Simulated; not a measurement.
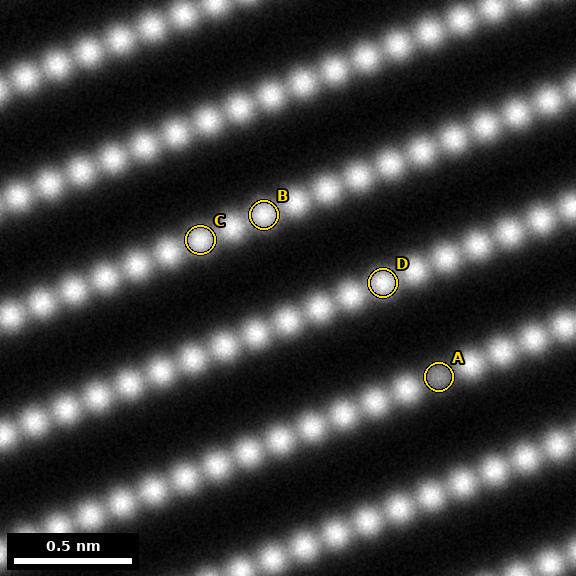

Dark-field STEM-like image of I (I4/mmm, No. 139) along [210]. Simulation: incoherent imaging, intensity Z^1.7 per atom, probe width 0.98 Å, thin sample. The probe carries 25 % of its weight in a tail 2.5 times as wide. The display is stretched by a gamma of 0.8; percentages refer to the linear signal. Shot noise was added.

The sample is 2 repeats (14.5 Å) thick. One point defect was put into the perfect crystal, without relaxing the atoms around it. Brightness is counted from the darkest point of the image. Host structure: the end point of a relaxation with DFT PBE, scalar-relativistic, plane waves, PAW.

Which ringed column holds the defect, and does it scatter more or less than its equals?

Answer. A; it scatters less. The column holds 2 atoms (I) through the sample, and one I atom is missing, so its peak drops to about 50 % of that of its equals.

The PBE cell relaxation behind this took 41 s of wall time on one thread (processor not recorded). The program was a development build.
